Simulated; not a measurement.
A series of calculations on TiO

### Relaxation

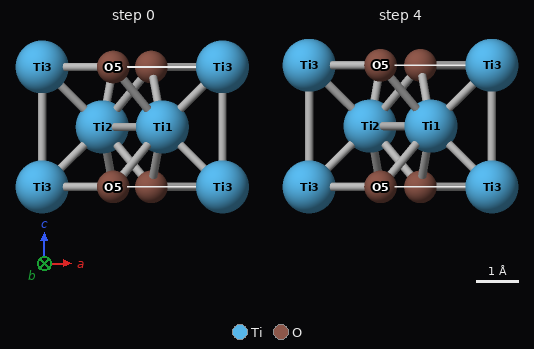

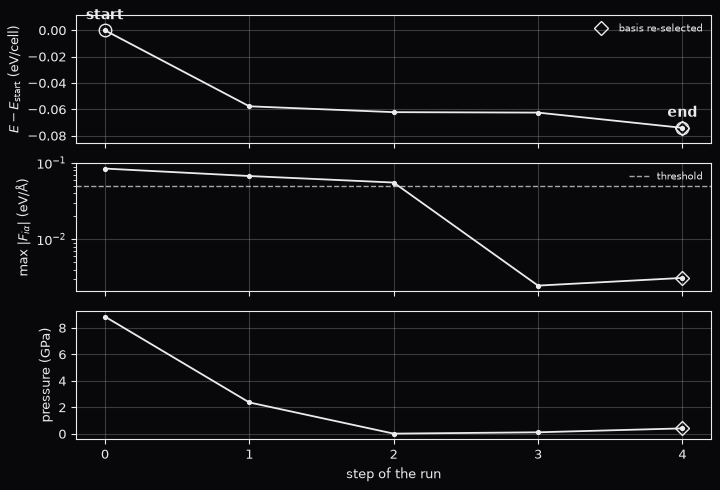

First and last geometry of a relaxation of crystalline TiO (set up in P-62m) (coarse preliminary run), with the history of the run. Style: ball-and-stick. Shown: the cell of the calculation, along the b axis.

These are results of an electronic-structure code, DFT PBE+U, scalar-relativistic, plane waves, PAW, not measurements. (plane-wave cutoff 420 eV; k-point mesh 6 × 6 × 8; occupations gaussian; smearing width 0.1 eV; U Ti 4.0 eV; no spin polarisation; cell and atoms relaxed; force threshold 0.05 eV/Å; at most 80 steps)

**Did the run converge, and what did it change?**

It converged. After 3 accepted moves (4 points after the start) the energy has fallen by 74.0 meV per cell of the calculation. The largest force component goes from 0.085 to 0.0031 eV/Å. Pressure: 8.85 GPa at the start and 0.42 GPa at the end. At 1 point the geometry stayed and the basis and grid were re-selected for the new cell (energy shift of 11.6 meV per cell of the calculation at most each time). The largest moves relative to the cell, 0.017 Å, are those of O atoms. Ti stays in place. Cell: a = b 4.989 → 5.057 Å (+1.4 %), c 2.873 → 2.914 Å (+1.4 %). Volume +4.2 %. Some distances before and after: Ti–Ti 2.873 → 2.914 Å, O–Ti 2.101 → 2.135 Å, O–Ti 1.968 → 1.977 Å. The space group stays P-62m (No. 189).

### A change

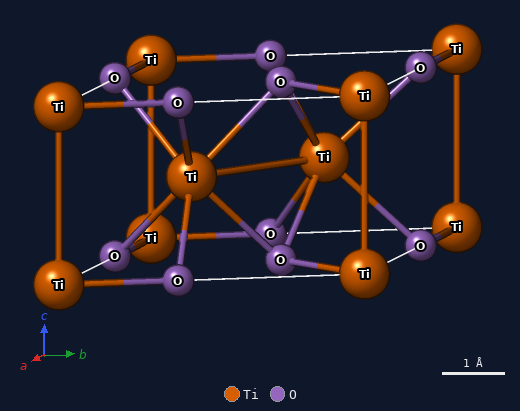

This is crystalline TiO (set up in P-62m). The picture is a ball-and-stick view of the cell of the calculation, seen slightly off an axis.

Level of theory: DFT PBE+U, scalar-relativistic, plane waves, PAW. Set-up: plane-wave cutoff 420 eV; k-point mesh 12 × 12 × 12; occupations gaussian; smearing width 0.1 eV; U Ti 4.0 eV; no spin polarisation.

The variant: Biaxial strain in the a–b plane, +2.0 %, is applied. The c axis and the atoms are relaxed.

Input file:
```yaml
crystal:
  lattice:
    - [5.1657941273, 0.0, 0.0]
    - [-2.5828970636, 4.473708945, 0.0]
    - [0.0, 0.0, 2.8755366938]
  atoms:
    - { symbol: Ti, position: [0.6666666667, 0.3333333333, 0.5] }
    - { symbol: Ti, position: [0.3333333333, 0.6666666667, 0.5] }
    - { symbol: Ti, position: [0.0, 0.0, 0.0] }
    - { symbol: O, position: [0.6108253857, 0.6108253857, 0.0] }
    - { symbol: O, position: [0.3891746143, 0.0, 0.0] }
    - { symbol: O, position: [0.0, 0.3891746143, 0.0] }
basis:
  ecutwfc: 420
kpoints:
  mp_grid: { grid: [12, 12, 12] }
hamiltonian:
  xc: pbe
  hubbard: { sites: [{ species: Ti, l: d, u_eff: 4.0 }] }
scf:
  occupations: { method: gaussian, width: 0.1 }
output:
  forces: true
  stress: true
  eigenvalues: true
relax:
  adjacent_minimum: "off"
  f_tol: 0.008
  max_steps: 40
  cell: { stress_tol: 0.015, fix: [a, b, gamma] }
```

Command:
```bash
dft run input.yaml --threads 1 --pin off --max-ram 2560MiB --backend cpu --events-out ev --progress --plain --runs-dir out
```

Q: What is the effect?

A: Cell: a = b 5.065 → 5.166 Å (+2.0 %), c 2.910 → 2.874 Å (−1.2 %). Volume +2.7 %. The largest moves relative to the cell, 0.015 Å, are those of O4, O5 and O6. O4 goes along [1 1 0]. Ti stays in place. Near-neighbour distances before and after: Ti–Ti 2.924 → 2.982 Å, Ti–Ti 2.910 → 2.874 Å, O–Ti 1.978 → 2.003 Å, O–Ti 2.136 → 2.151 Å. The space group stays P-62m (No. 189). The energy rises by 9.7 meV per atom. The pressure goes from 0.0 to −4.7 GPa. The principal stresses (compression positive) are 0.0 GPa along c and −7.1 GPa across it.

Drawn alike, the variant:

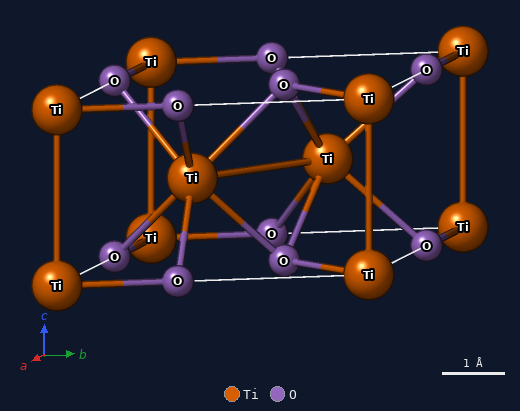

### Series

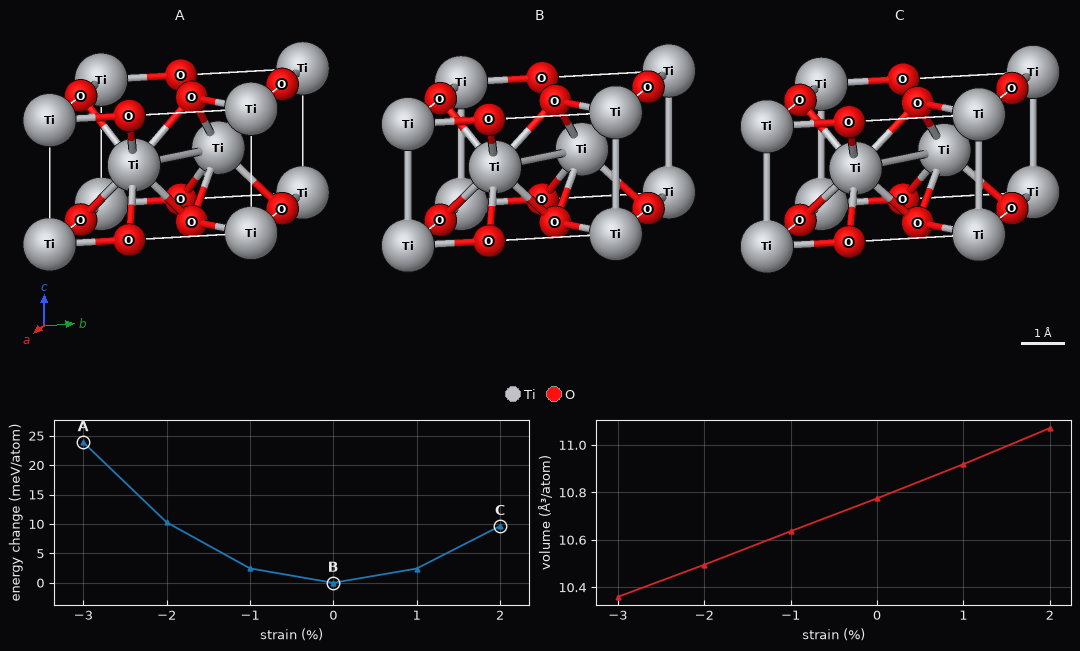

Members of a series of calculations on a crystal of TiO (set up in P-62m), marked on the first curve. The picture is a ball-and-stick view of the cell of the calculation, seen from a free direction.

The calculation used an electronic-structure code, DFT PBE+U, scalar-relativistic, plane waves, PAW. Settings: plane-wave cutoff 420 eV; k-point mesh 12 × 12 × 12; occupations gaussian; smearing width 0.1 eV; U Ti 4.0 eV; no spin polarisation.

> Describe the series.

Biaxial strain in the a–b plane, c and atoms relaxed. A (strain −3.0 %): energy change 23.9 meV/atom, volume 10.36 Å³ per atom. B (strain 0.0 %): energy change 0.0 meV/atom, volume 10.77 Å³ per atom. C (strain 2.0 %): energy change 9.7 meV/atom, volume 11.07 Å³ per atom. The rest compares A with C. The volume changes by +6.9 %, with a = b 4.913 → 5.166 Å (+5.2 %), c 2.974 → 2.874 Å (−3.4 %). Among the bonded contacts that change: Ti–Ti 2.836 → 2.982 Å, Ti–Ti 2.974 → 2.874 Å, O–Ti 1.944 → 2.003 Å.

Wall times with 6 atoms in the input, where recorded: PBE+U single point, 39 s; PBE+U cell relaxation (6 runs), 36 s to 3.2 min each. They ran on one thread of Arm Neoverse V2 or Intel Xeon Platinum 8488C (Sapphire Rapids). This isn't a like-for-like benchmark. The hosts were shared, so the times are rough. The program was a development build.
